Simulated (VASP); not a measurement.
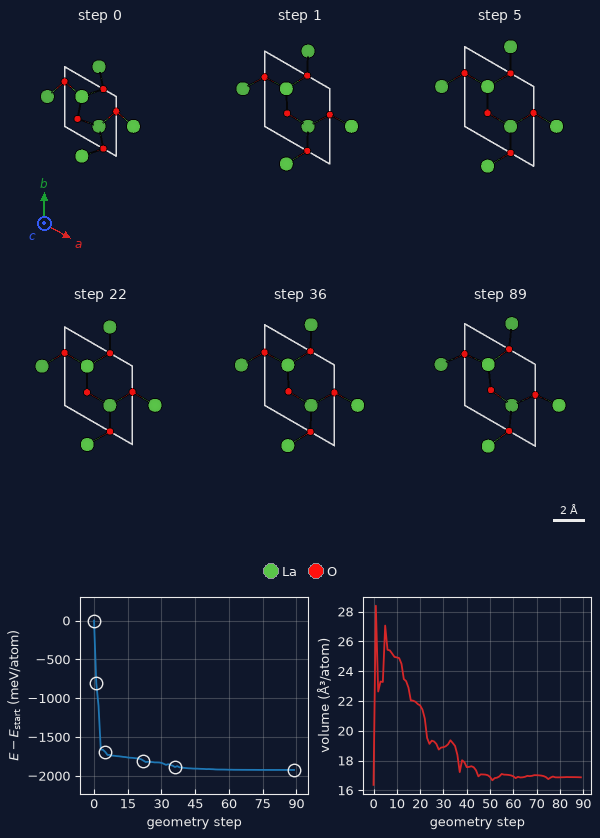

Frames of a relaxation of a crystal of La$_{2}$O$_{3}$ (set up in P321), marked on the history of the run. Style: ball-and-stick. Shown: the cell of the calculation, along the c axis.

The run lets cell and atoms move.

Theory: VASP 6.6.1, Kohn-Sham DFT of a periodic cell, PBE, VASP PAW PBE potentials, recommended.

Input
```
SYSTEM = La2O3
PREC = Accurate
ENCUT = 520
EDIFF = 1E-6
ISMEAR = 0
SIGMA = 0.1
LREAL = .False.
LASPH = .True.
NELM = 120
ALGO = Normal
ISIF = 3
LWAVE = .False.
LCHARG = .False.
GGA = PE
IBRION = 2
NSW = 90
EDIFFG = -0.01
```

Run as
```bash
cat potpaw_PBE.64/La/POTCAR potpaw_PBE.64/O/POTCAR > POTCAR
mpirun -np 1 vasp_std > vasp.out
```

What happens along the run?

The relaxation stopped without meeting its thresholds, so the last structure isn't shown to be converged. The largest moves relative to the cell, 0.82 Å, are those of La atoms. By element the largest moves are La 0.82 Å, O 0.66 Å. The drawn cell changes as follows: a = b 3.930 → 5.387 Å (+37.1 %), c 6.120 → 3.358 Å (−45.1 %); the volume changes by +3.1 %. Among the contacts that change: La–La 6.120 → 3.358 Å, La–O 4.829 → 2.404 Å, O–O 1.702 → 3.474 Å, La–La 3.809 → 3.111 Å. New near contacts form: La–O (4.83 → 2.40 Å). Among the angles between lasting bonds that change: La–O–La 125.4° → 146.3°. The space group stays P321 (No. 150). After 89 geometry steps the energy has fallen by 1923 meV per atom. The largest force component goes from 7.8 to 0.017 eV/Å. The pressure goes from 41.46 to −0.15 GPa. From step 0 to 1: O atoms move most (0.48 Å), volume +73.5 %, energy −807 meV per atom. From step 1 to 5: La atoms move most (0.26 Å), volume −4.7 %, energy −885 meV per atom. From step 5 to 22: La atoms move most (0.24 Å), volume −23.0 %, energy −112 meV per atom. From step 22 to 36: La atoms move most (0.26 Å), volume −11.7 %, energy −82.3 meV per atom. From step 36 to 89: La atoms move most (0.53 Å), volume −8.2 %, energy −37.2 meV per atom.

Cost: the PBE cell relaxation behind this (5 atoms in its input) lasted 49 min of wall time on one MPI rank of Intel Xeon 6975P-C (Granite Rapids). The host was shared, so the time is rough.
